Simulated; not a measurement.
The structure in question:

```
CELL_PARAMETERS angstrom
2.95229 0.00000 0.00000
-1.47614 2.55675 0.00000
0.00000 0.00000 5.08645
ATOMIC_POSITIONS crystal
Si 0.33333 0.66667 0.50244
Si 0.66667 0.33333 0.00244
C 0.33333 0.66667 0.87256
C 0.66667 0.33333 0.37256
```

### Say what kind of structure these coordinates give.

Chemical formula SiC. It is primitive hexagonal, space group P6_3mc (No. 186). The prototype is wurtzite. The cell comprises 2 formula units: 2 Si, 2 C. Around each Si lie four C in a tetrahedral arrangement at 1.83 to 1.88 Å. C is coordinated by four Si in a tetrahedral arrangement at 1.83 to 1.88 Å. The bonds build a three-dimensional framework.

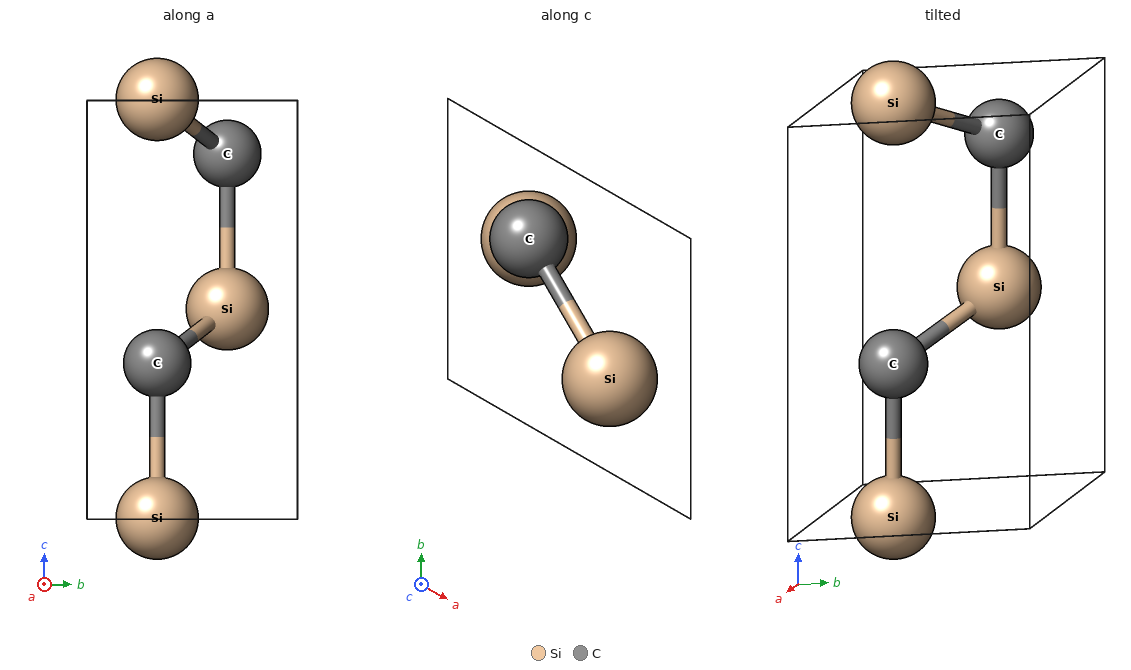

View along the a axis, along the c axis and slightly off an axis, drawn as a ball-and-stick model. One conventional unit cell is framed, with atoms on its boundary repeated. Colours: silicon light orange, carbon grey.

The structure was taken from a structure listed in the Materials Project. Later steps of the study changed the cell or its atoms. It was run through an electronic-structure code as a DFT input.

At this level of theory the run's own cell isn't at rest (compressed, at 20 GPa), so its distances can differ from those at equilibrium, the more so the softer the solid.

Timing: the run behind this (4 atoms in its input, 2 SCF iterations) took 13 s on one thread of Arm Neoverse V1, with a peak memory of 0.43 GiB. Launch command: `dft run input.yaml --threads 1 --pin off --max-ram 2560MiB --backend cpu --events-out ev --progress --plain --runs-dir out`. The host was shared, and the program was a development build.
